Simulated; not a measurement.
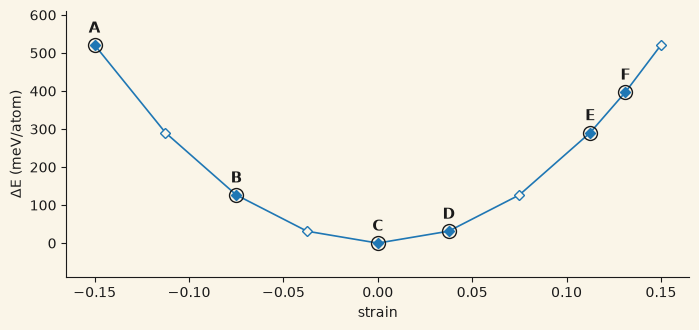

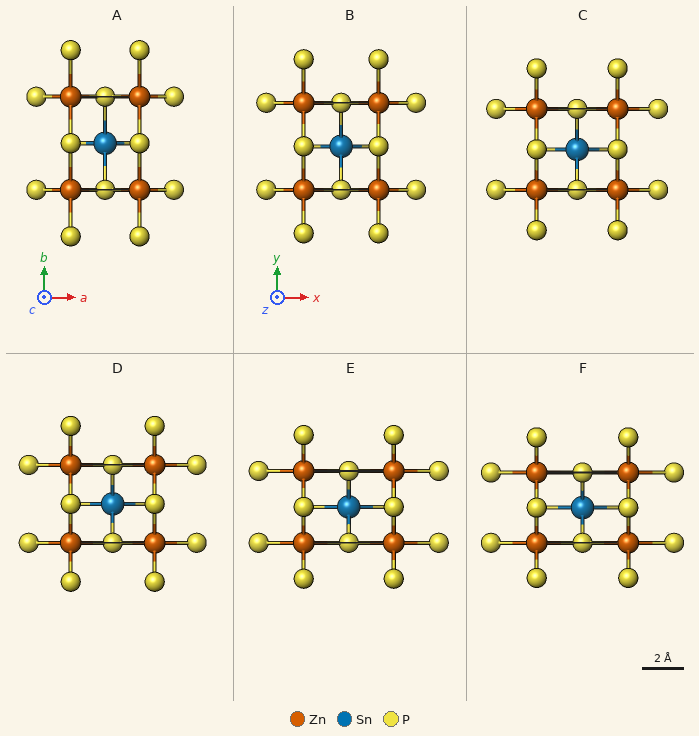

A scan of crystalline ZnSnP$_{2}$ (P-4m2): the cell is strained along x and oppositely along y, with the atoms kept at their fractional coordinates. x, y and z are the Cartesian axes of the input. The lettered frames are marked on the plot. Hollow markers are points alike by symmetry, not computed again. The picture is a ball-and-stick view of the cell of the calculation, seen along the c axis.

Method: DFT PBE, scalar-relativistic, plane waves, PAW. (plane-wave cutoff 420 eV; k-point mesh 8 × 8 × 6; occupations gaussian; smearing width 0.05 eV; no spin polarisation). Energies (free energies at the smearing named) are counted from the cell as listed in its source, which wasn't relaxed.

Describe the profile.

Answer. Of the computed points the lowest is at the strain 0.00, 0 meV/atom. The unrelaxed reference is under a pressure of 2.1 GPa. The distortion takes the space group from P-4m2 to Pmm2. At the strain −0.15 the cell of the drawing goes a 4.004 → 3.403 Å, b 4.004 → 4.604 Å. The band gap on the mesh, 0.57 eV in the reference, closes at −0.15, −0.075, 0.1125, 0.1312.

Time and hardware: 6 of the runs behind this (PBE single point; inputs of 4 atoms) needed 11 to 18 s of wall time each (median 17 s), on one thread (processor not recorded). The program was a development build.
